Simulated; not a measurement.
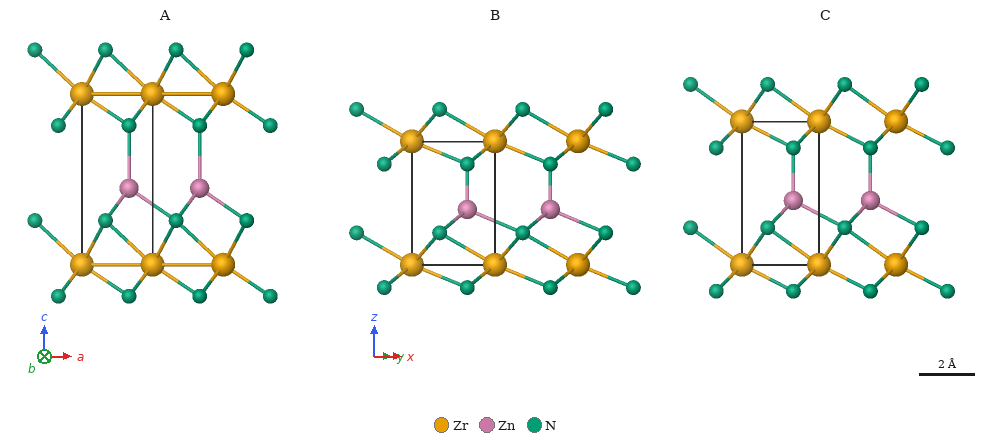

A crystal of ZrZnN2 (P3m1): the ratio of the cell's length along z to its lengths across, counted as 1 for the reference, is changed at fixed volume (a c/a path), with the atoms kept at their fractional coordinates. x, y and z are the Cartesian axes of the input. Style: ball-and-stick. Shown: the cell of the calculation, repeated 2 × 3 × 1 with one cell outlined, along the b axis.

The calculation used an electronic-structure code, DFT LDA, scalar-relativistic, plane waves, PAW. Settings: plane-wave cutoff 420 eV; k-point mesh 12 × 12 × 6; occupations gaussian; smearing width 0.05 eV; no spin polarisation. Energies (free energies at the smearing named) are counted from the cell as listed in its source, which wasn't relaxed.

Order these geometries by energy, lowest first.

Answer. Lowest first: C (the relative ratio 1.00, 0 meV/atom), B (the relative ratio 0.80, 375 meV/atom), A (the relative ratio 1.30, 506 meV/atom). Over the whole scan: the lowest computed point lies at the relative ratio 1.00 (0 meV/atom). The end points stand at 375 meV/atom (0.80) and 506 meV/atom (1.30). The unrelaxed reference is under a pressure of −8.6 GPa. The distortion keeps the space group P3m1. At the relative ratio 1.30 the cell of the drawing goes a 3.281 → 3.006 Å, b 3.281 → 3.006 Å, c 5.282 → 6.292 Å. The band gap on the mesh, 2.03 eV in the reference, closes at 1.30.

Cost: 9 of the runs behind this (LDA single point; inputs of 4 atoms) took 3.1 to 3.8 s of wall time each (median 3.2 s), on one thread (processor not recorded). The program was a development build.
